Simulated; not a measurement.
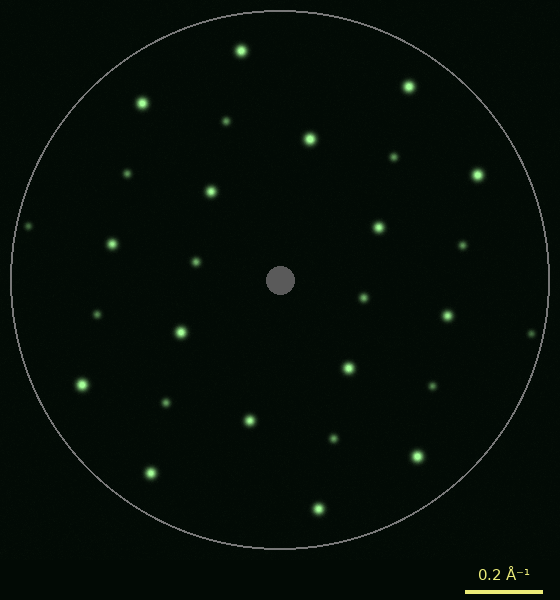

Simulated LEED pattern at 110 eV and normal incidence, from the upper face of a slab model. Spot positions follow from the surface net; brightness is a rough single-scattering estimate from the outer layers, good only for telling present from absent.

Question: Find the real-space surface cell from the pattern.

Answer: The spots form a rectangular reciprocal net with shortest vectors 0.187 and 0.223 Å⁻¹ at 90.0°. The primitive real-space mesh has edges 4.49 and 5.35 Å at 90.0° (or its supplement) and area 24.0 Å².

The slab has composition GeO2 (30 atoms a cell, 11.2 Å thick). Structure: coordinates from a relaxation in a fixed cell with the program, DFT PBE, scalar-relativistic, plane waves, PAW.

```
O Ge
1.0
     4.48665    0.00000    0.00000
     0.00000    5.34527    0.00000
     0.00000    0.00000   26.44495
O Ge
20 10
Direct
  0.83583 0.12266 0.29230
  0.66417 0.62266 0.29230
  0.09742 0.99494 0.31238
  0.40258 0.49494 0.31238
  0.66362 0.91091 0.37663
  0.83638 0.41091 0.37663
  0.17832 0.70949 0.40989
  0.32168 0.20949 0.40989
  0.68671 0.63477 0.46738
  0.81329 0.13477 0.46738
  0.19477 0.40874 0.50412
  0.30523 0.90874 0.50412
  0.69372 0.33954 0.55998
  0.80628 0.83954 0.55998
  0.19269 0.11094 0.59600
  0.30731 0.61094 0.59600
  0.69794 0.04515 0.65216
  0.80206 0.54515 0.65216
  0.17773 0.81444 0.68975
  0.32227 0.31444 0.68975
  0.94403 0.70998 0.34520
  0.55597 0.20998 0.34520
  0.01526 0.42105 0.44007
  0.48474 0.92105 0.44007
  0.99651 0.12379 0.53171
  0.50349 0.62379 0.53171
  0.99798 0.82611 0.62391
  0.50202 0.32611 0.62391
  0.00083 0.50902 0.71666
  0.49917 0.00902 0.71666
```

The PBE relaxation behind this (30 atoms in its input) took 12 min of wall time on 4 threads of Arm Neoverse V1, with a peak memory of 2.5 GiB. Command: `dft run input.yaml --threads 4 --pin off --max-ram 12288MiB --backend cpu --events-out ev --progress --plain --runs-dir out`. The host was shared, so the time is rough. The program was a development build.
